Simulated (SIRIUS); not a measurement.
# A series of single points on YS

System: YS (Fm-3m, 2 atoms in the cell).
Method: Kohn-Sham DFT of a periodic cell, PBE, dojo-sr-pbe-0.4.1-standard, no spin polarisation (SIRIUS 7.12.0).

The 7 runs differ only in the geometry, by an even scaling of the cell at fixed fractional positions. The structure derives from an entry of the Crystallography Open Database.

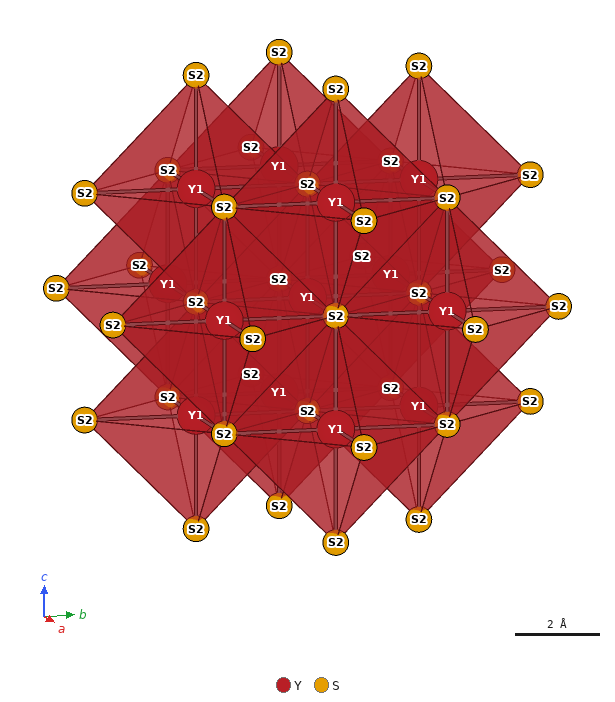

Figure 1. The structure of run 4 (polyhedral view of the cell 4 times as large as that of the calculation, set on its symmetry axes, seen slightly off an axis; polyhedra are completed across the faces of the cell; atoms are numbered from 1 in the order of the input).

## Input of run 4
```
{
  "control": {
    "processing_unit": "cpu",
    "verbosity": 2,
    "num_bands_to_print": 16,
    "print_forces": true,
    "print_stress": true
  },
  "parameters": {
    "electronic_structure_method": "pseudopotential",
    "xc_functionals": ["XC_GGA_X_PBE", "XC_GGA_C_PBE"],
    "gk_cutoff": 8.5,
    "pw_cutoff": 17.0,
    "ngridk": [8, 8, 8],
    "shiftk": [0, 0, 0],
    "smearing": "fermi_dirac",
    "smearing_width": 0.0018374661,
    "num_bands": 16,
    "num_mag_dims": 0,
    "num_dft_iter": 100,
    "energy_tol": 1e-08,
    "density_tol": 1e-06
  },
  "iterative_solver": {
    "type": "davidson",
    "min_tolerance": 1e-10
  },
  "mixer": {
    "type": "anderson",
    "beta": 0.7,
    "max_history": 8
  },
  "settings": {
    "tol_ne": 1e-10,
    "pseudo_grid_cutoff": 6.5
  },
  "unit_cell": {
    "lattice_vectors": [
      [0.0, 5.184747081829, 5.184747081829],
      [5.184747081829, 0.0, 5.184747081829],
      [5.184747081829, 5.184747081829, 0.0]
    ],
    "atom_coordinate_units": "lattice",
    "atom_types": ["Y", "S"],
    "atom_files": {
      "Y": "Y.json",
      "S": "S.json"
    },
    "atoms": {
      "Y": [
        [0.5, 0.5, 0.5]
      ],
      "S": [
        [0.0, 0.0, 0.0]
      ]
    }
  }
}
```

Command:
```bash
upf_to_json Y.upf
upf_to_json S.upf
OMP_NUM_THREADS=1 sirius.scf --input=sirius.json --output=out.json --task=0
```

Lattice vectors (Å) and fractional positions of run 4:
```
   0.000000    2.743650    2.743650
   2.743650    0.000000    2.743650
   2.743650    2.743650    0.000000
Y   0.500000  0.500000  0.500000
S   0.000000  0.000000  0.000000
```

Run 3 differs from it as follows:
```diff
-      [0.0, 5.184747081829, 5.184747081829],
-      [5.184747081829, 0.0, 5.184747081829],
-      [5.184747081829, 5.184747081829, 0.0]
+      [0.0, 5.149949073108, 5.149949073108],
+      [5.149949073108, 0.0, 5.149949073108],
+      [5.149949073108, 5.149949073108, 0.0]
```

## Results, with one run withheld

| run | volume per atom (Å³) | free energy per atom, from the lowest run given (meV) | pressure (GPa) |
| --- | --- | --- | --- |
| 1 | 19.414 | 48.86 | 9.70 |
| 2 | 19.827 | 27.36 | 7.00 |
| 3 | 20.240 | ? | ? |
| 4 | 20.653 | 3.56 | 2.37 |
| 5 | 21.066 | 0.00 | 0.40 |
| 6 | 21.479 | 1.27 | −1.38 |
| 7 | 21.892 | 6.90 | −2.98 |

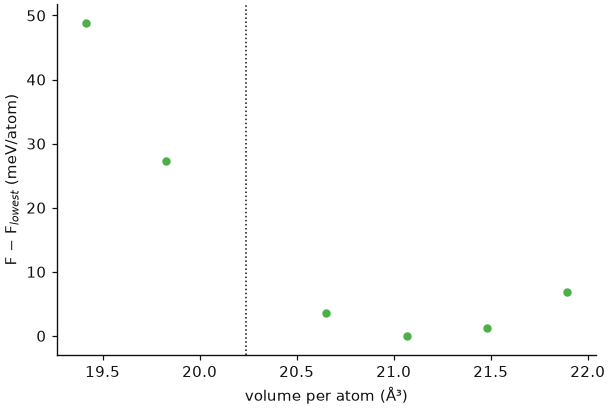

Figure 2. Free energy per atom of the runs given; the dotted line marks run 3.

Fit the runs given and predict run 3.

A cubic polynomial in V^(−2/3) (the Birch–Murnaghan form), fitted to the 6 runs given, misses them by under 0.01 meV per atom. With x = V^(−2/3) − 0.13268 Å⁻², it reads F = 3.0092 + 3200.6 x + 8.2101e+05 x² + 1.0229e+06 x³ (meV per atom). At run 3 it gives 12.48 meV per atom, and the run itself gives 12.48. The slope of the fit gives a pressure −dF/dV of 4.58 GPa there, and the run prints 4.56 GPa. The fit has its minimum at 21.158 Å³ per atom, where V d²F/dV² gives 93.7 GPa: the bulk modulus at this level, since symmetry fixes the shape and the positions.

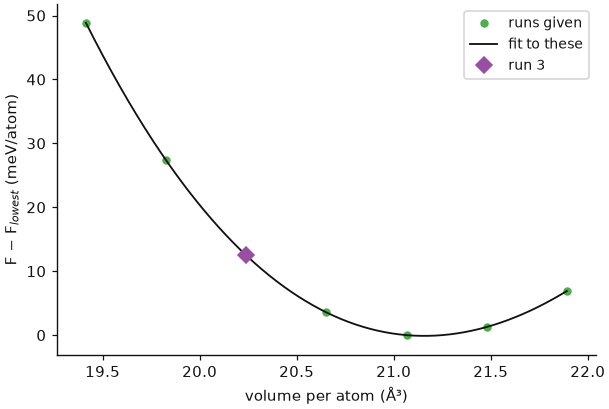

Figure 3. The fit and the withheld run.

## Some lines of the output (run 3)
```
[...]
[find] Total energy                   :     -51.98251392 (Ha),    -103.96502783 (Ry)
[find] Free energy (E-TS)             :     -51.98285728 (Ha),    -103.96571455 (Ry)
[find] Efermi                         :       0.47437065
[find] Total energy                   :     -51.98251395 (Ha),    -103.96502790 (Ry)
[find] Free energy (E-TS)             :     -51.98285729 (Ha),    -103.96571458 (Ry)
[find] Efermi                         :       0.47437466
[find] Total energy                   :     -51.98251395 (Ha),    -103.96502789 (Ry)
[find] Free energy (E-TS)             :     -51.98285730 (Ha),    -103.96571459 (Ry)
[find] Efermi                         :       0.47437396
[find] Total energy                   :     -51.98251394 (Ha),    -103.96502789 (Ry)
[find] Efermi                         :       0.47437357
[find] Total energy                   :     -51.98251394 (Ha),    -103.96502788 (Ry)
[find] Efermi                         :       0.47437309
[find] Efermi                         :       0.47437313
```

Notes: The cell holds an odd number of electrons but the run has no spin polarisation.

Run times: 7 timed runs behind this (PBE single point; inputs of 2 atoms) took 14 to 17 s of wall time each (median 16 s), on one thread of AMD EPYC 9R45 (Zen 5). The hosts were shared, so the times are rough.
